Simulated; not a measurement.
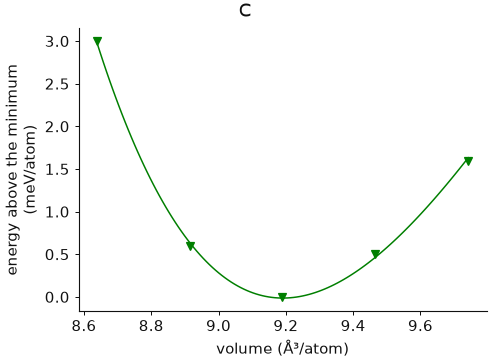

The figure shows the energy above the minimum against volume for C, space group R-3m (No. 166).

The given structure:
```xyz
2
Lattice="1.2279 0.7089 3.5191 -1.2279 0.7089 3.5191 0.0000 -1.4179 3.5191" Properties=species:S:1:pos:R:3 pbc="T T T"
C     0.0000    0.0000    8.7980
C     0.0000    0.0000    1.7593
```

Computed with an electronic-structure code: third-order Birch-Murnaghan fit to density functional energies at scaled volumes of the given relaxed cell, shape and atoms relaxed at each volume (as far as symmetry leaves them free); energies count from the fitted minimum; plane waves with PAW datasets, Γ-centred k mesh. Level: r2SCAN, no spin polarisation.

wave cutoff 500 eV; k mesh 18×18×18; occupations Gaussian; smearing width 0.02 eV.

From this curve and the settings, what does the calculation give for the pressure and gap on the k mesh at the same points?

The pressure falls from 1.99 GPa at volume 8.639 Å³/atom to −0.81 GPa at 9.742 Å³/atom, and changes sign near 9.20 Å³/atom. The gap on the k mesh stays open and runs from 0.729 eV at volume 8.639 Å³/atom to 0.367 eV at 9.742 Å³/atom.

```json
{"volume (Å³/atom)": "8.639", "pressure (GPa)": "1.99", "gap on the k mesh (eV)": "0.729"}
{"volume (Å³/atom)": "8.915", "pressure (GPa)": "0.81", "gap on the k mesh (eV)": "0.619"}
{"volume (Å³/atom)": "9.190", "pressure (GPa)": "0.02", "gap on the k mesh (eV)": "0.522"}
{"volume (Å³/atom)": "9.466", "pressure (GPa)": "-0.51", "gap on the k mesh (eV)": "0.439"}
{"volume (Å³/atom)": "9.742", "pressure (GPa)": "-0.81", "gap on the k mesh (eV)": "0.367"}
```

Note: a crossing between the sampled k points may be missed; pressure derivative unusual.

Wall time of the runs with 2 atoms in the input, where recorded: r2SCAN fixed-volume relaxation (4 runs), 33 to 34 s each; r2SCAN cell relaxation, 39 s. They ran on one thread of Intel Xeon Platinum 8488C (Sapphire Rapids). Launch command: `dft run input.yaml --threads 1 --pin off --max-ram 2560MiB --backend cpu --events-out ev --progress --plain --runs-dir out`. The times give a sense of scale, and aren't a controlled comparison. The hosts were shared, so the times are rough. The program was a development build.
